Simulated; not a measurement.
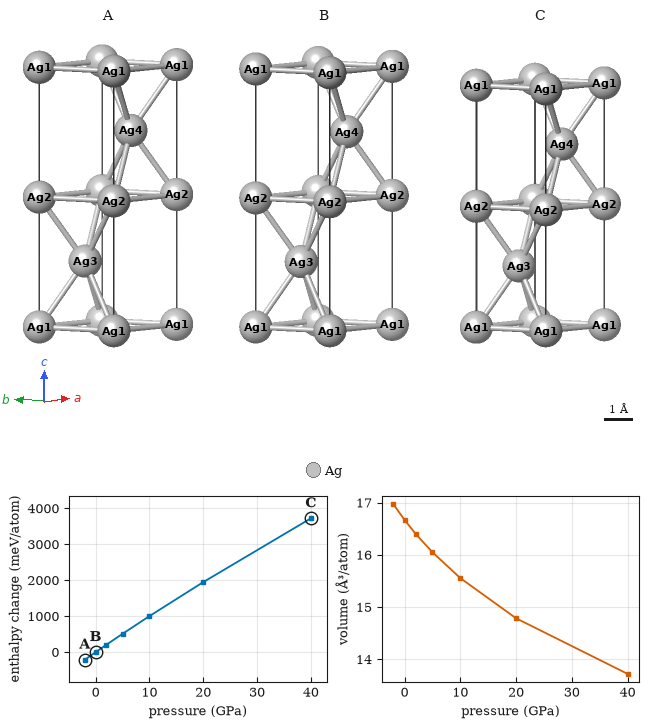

Members of a series of calculations on solid Ag (set up in P6_3/mmc), marked on the first curve. Style: ball-and-stick. Shown: the cell of the calculation, from a free direction.

Computed with DFT PBEsol, scalar-relativistic, plane waves, PAW. Set-up: plane-wave cutoff 420 eV; k-point mesh 18 × 18 × 6; occupations gaussian; smearing width 0.1 eV; no spin polarisation.

How does the crystal respond to pressure?

Answer. The structure is relaxed at several pressures. A (pressure −2.0 GPa): enthalpy change −210 meV/atom, volume 16.97 Å³ per atom. B (pressure 0.0 GPa): enthalpy change 0.0 meV/atom, volume 16.67 Å³ per atom. C (pressure 40.0 GPa): enthalpy change 3723 meV/atom, volume 13.72 Å³ per atom. The rest compares A with C. The drawn cell changes as follows: a = b 2.884 → 2.687 Å (−6.8 %), c 9.424 → 8.780 Å (−6.8 %); the volume changes by −19.1 %. Some distances before and after: Ag–Ag 2.884 → 2.687 Å.

Cost: 7 of the runs behind this (inputs of 4 atoms) needed 69 to 96 s of wall time each (median 73 s), on one thread of AMD EPYC 7R43 (Zen 3). For example: PBEsol cell relaxation, 96 s. The hosts were shared, so the times are rough. The program was a development build.
